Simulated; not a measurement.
# Sr2HN: what the electrons do

Space group R-3m. The cell comes from a database of computed structures, not from a measurement.

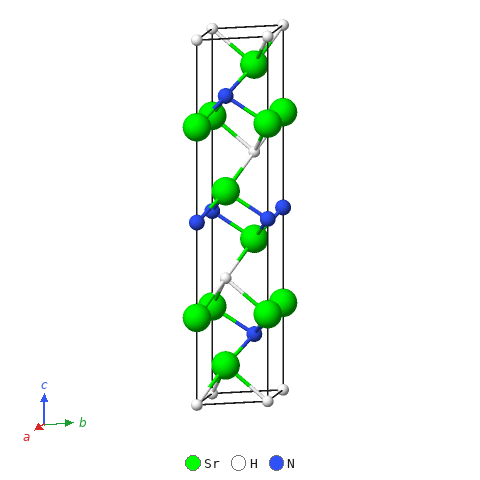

The conventional cell.

Input file:

```
crystal:
  lattice:
    - [1.9067488437, 1.1008619582, 6.302261]
    - [-1.9067488437, 1.1008619582, 6.302261]
    - [0.0, -2.2017239163, 6.302261]
  atoms:
    - { symbol: Sr, position: [0.76125588, 0.76125588, 0.76125588] }
    - { symbol: Sr, position: [0.23874412, 0.23874412, 0.23874412] }
    - { symbol: H, position: [0.0, 0.0, 0.0] }
    - { symbol: "N", position: [0.5, 0.5, 0.5] }
basis:
  ecutwfc: 420
  fft_grid_basis: typed
kpoints:
  mp_grid: { grid: [9, 9, 9] }
hamiltonian:
  xc: pbe
scf:
  occupations: { method: gaussian, width: 0.05 }
output:
  forces: true
  stress: true
  eigenvalues: true
  bader: true
  write_density: true
  volumetric_format: npy
  elf: true
```

Launched as:

```sh
dft run input.yaml --threads 1 --pin off --max-ram 2560MiB --backend cpu --events-out ev --progress --plain --runs-dir out
```

The picture shows the conventional cell (a = 3.81 Å, b = 3.81 Å, c = 18.91 Å, α = 90.00°, β = 90.00°, γ = 120.00°).

All numbers below come from DFT PBE, scalar-relativistic, plane waves, PAW.

Core electrons are frozen (PAW), so the maps are meaningful between the atoms, not at the nuclei.

## 1. Bonding charge

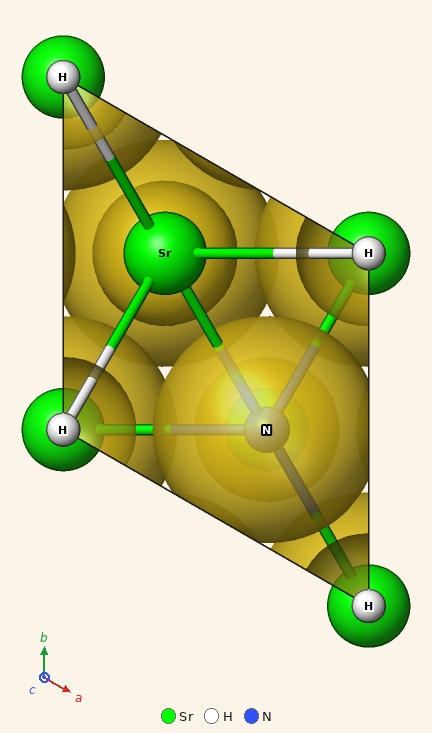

Bonding charge density, ρ(crystal) − Σ ρ(neutral atoms): yellow surfaces at +0.04, none at −0.04 e/Å³, in the conventional cell seen along the c axis (the regions close to the nuclei are left out). Cores are masked to 1.0 Å (Sr), 0.4 Å (H) and 0.6 Å (N).

Q: Where does charge go when the atoms form this crystal?

A: N–Sr (2.59 Å): Δρ is +0.03 e/Å³ at the midpoint. H–Sr (2.84 Å): Δρ is −0.005 e/Å³ at the midpoint, so little or no bond charge builds up halfway. Sr–Sr (3.50 Å): Δρ is −0.02 e/Å³ at the midpoint. Over the whole cell, outside the masked cores, the largest gain lies at the edge of the masked cores of H and N, and the largest loss, 0.04 e/Å³, lies 2.1 Å from a hydrogen nucleus and 2.2 Å from a strontium one. In all about 0.28 e an atom is rearranged against the free atoms. Bader charges: Sr +1.34, H −0.78 and N −1.90 e.

## 2. States by energy

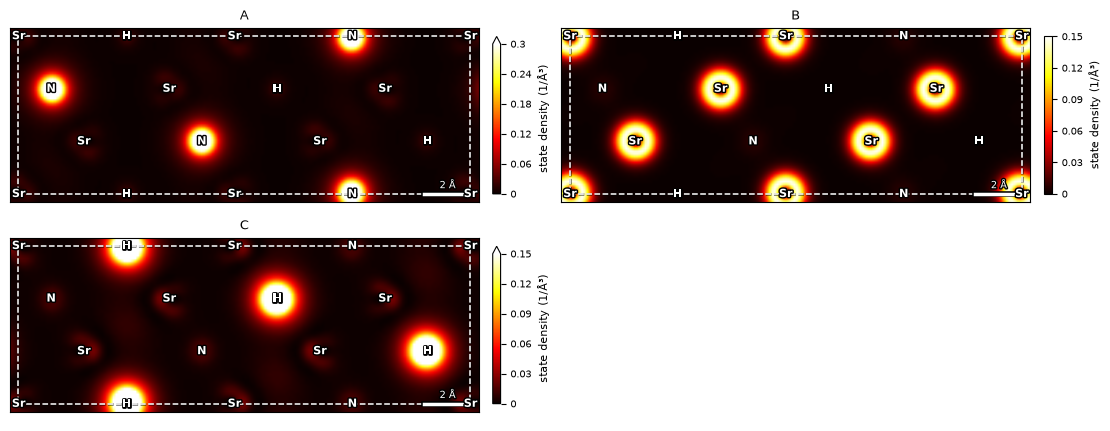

Sr2HN: densities of the states in three energy windows, on the (110) plane of the conventional cell.

Q: Match the panels to the energy ranges (zero at the valence-band maximum): −16.5 to −15.5 eV, −3.8 to −2.5 eV and −1.5 to 0.0 eV.

A: Panel A: −1.5 to 0.0 eV, the whole upper valence band, mainly N 2p (85 %) and Sr 5s (10 %).
Panel B: −16.5 to −15.5 eV, a separate group of bands (semicore or deep states), mainly Sr 4p (over 95 %).
Panel C: −3.8 to −2.5 eV, a separate group of bands, mainly H 1s (75 %) and Sr 5s (20 %).
The characters are Löwdin shares on a minimal set of atomic orbitals.

## 3. Change of volume

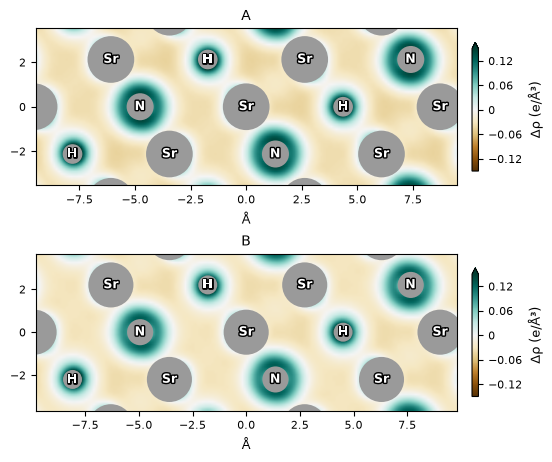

Sr2HN: deformation density on the (110) plane of the conventional cell at two volumes, with the same fractional coordinates and one colour scale. Grey discs cover the cores. Panel A has 90 % of the volume of panel B.

Q: How do bonds, bonding charge and pressure respond to this change of volume?

A: From B to A, H–Sr goes from 2.84 to 2.74 Å, and Δρ at its midpoint from −0.005 to about zero e/Å³.
The pressure is 0.4 GPa in B and 7.7 GPa in A.
Bader charges in B: Sr +1.34, H −0.78 and N −1.90 e; in A: Sr +1.32, H −0.76 and N −1.87 e.
The rearranged charge is 0.28 e an atom in B and 0.29 e in A.
The scaled cell isn't relaxed: forces reach 0.8 eV/Å.

## 4. Putting it together

Charge passes from Sr (Pauling electronegativity 0.95, the largest loss an atom) to N (3.04, the largest gain), the direction that the scale predicts; the Bader charges fall short of whole formal charges, as they usually do. The two pressures give a mean stiffness −ΔP/Δln V of about 69 GPa over this range, with the atoms held at their fractional positions.

Run times: 30 s (base cell), 8.2 s (state densities) and 29 s (scaled cell), on 1 thread of Arm Neoverse V1, on a shared host.
